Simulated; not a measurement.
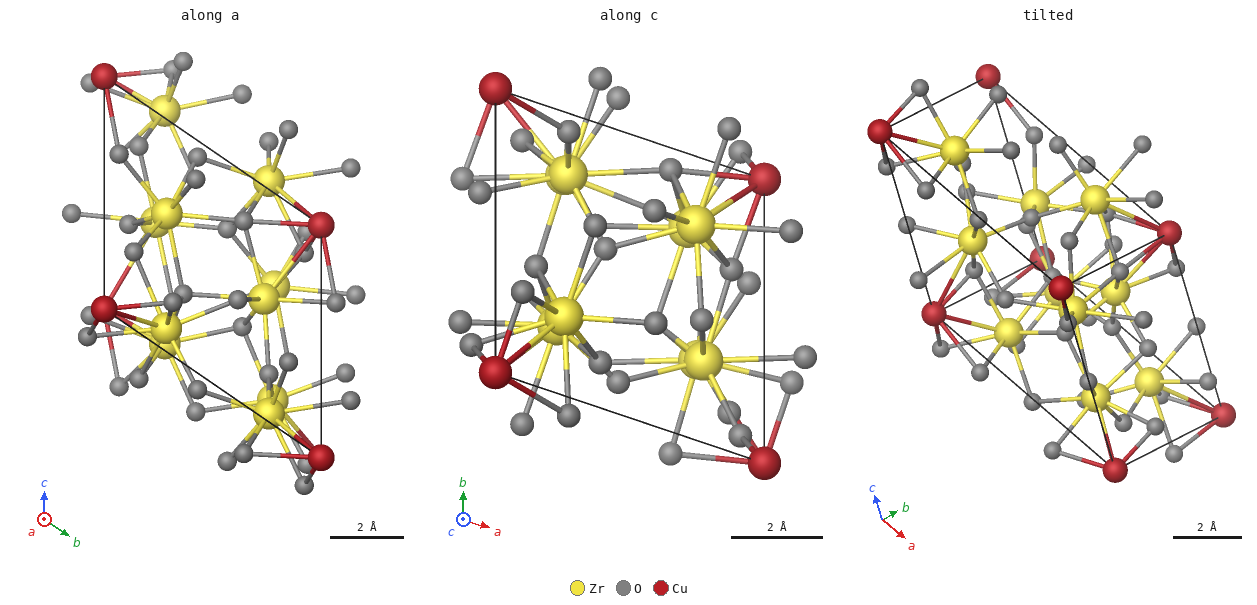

The crystal in a ball-and-stick representation, seen along the a axis, along the c axis and slightly off an axis. The simulation cell is drawn as a box. Some atoms of the next cells are drawn as well. Cell: a = 7.242 Å, b = 7.242 Å, c = 7.357 Å, α = 119.48°, β = 119.48°, γ = 90.00°.

It has the composition Zr8CuO16. The atoms as placed leave only P1. One cell contains 8 Zr, 1 Cu, 16 O, 25 atoms in all.

Provenance: a structure listed in the Materials Project, repeated into a supercell with a point defect put in. Later steps of the study changed the cell or its atoms. A calculation with the program used it as input.

A run of the PBE path search behind this (25 atoms in its input) took 5.8 min (wall time) on 4 threads of AMD EPYC 9R45 (Zen 5), with a peak memory of 2.7 GiB. The host was shared with other jobs. The program was a development build.
